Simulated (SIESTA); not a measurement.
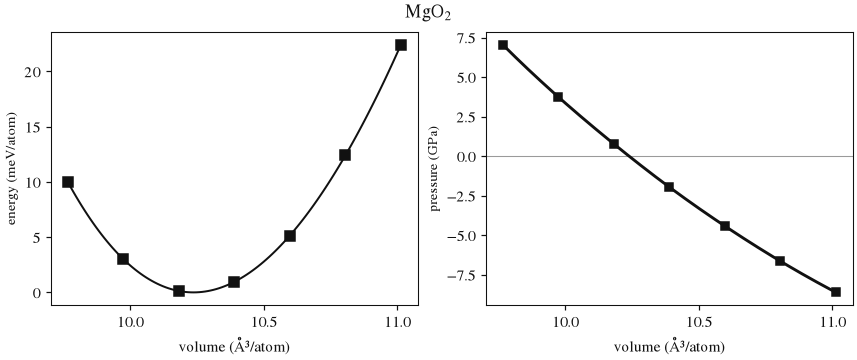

Plotted: energy and pressure against volume for MgO₂, space group R-3m (No. 166).

Cell as given: a = 3.955 Å, b = 3.955 Å, c = 3.955 Å, α = 47.88°, β = 47.88°, γ = 47.88°; 3 atoms.

Computed with SIESTA 5.4.2: DFT in numerical atomic orbitals with pseudopotentials, no spin polarisation; energies at scaled volumes of the given cell, shape and fractions fixed, counted from the fit's minimum, third-order Birch-Murnaghan fit. Level: PBEsol.

- k mesh: 10×10×10
- occupations: Fermi–Dirac
- smearing width: 0.05 eV
- potentials: PseudoDojo 0.4 standard, converted to PSML, two zetas on semicore shells
- program settings: basis DZP, mesh cutoff 800 Ry

Give the values behind the plot as a table.

```csv
volume (Å³/atom),energy (meV/atom),pressure (GPa)
9.77,9.98,7.04
9.97,3.03,3.74
10.18,0.13,0.77
10.39,0.95,-1.96
10.60,5.10,-4.42
10.81,12.48,-6.64
11.01,22.40,-8.61
```

Caveats: mulliken charges mean little with such far-reaching orbitals; the atomic fractions, and in a volume scan the shape, are frozen while scaling, which makes layered, chain and framework solids too stiff.

The PBEsol equation of state behind this (3 atoms in its input) needed 4.8 min of wall time on one thread of Intel Xeon 6975P-C (Granite Rapids). The host was shared, so the time is rough.
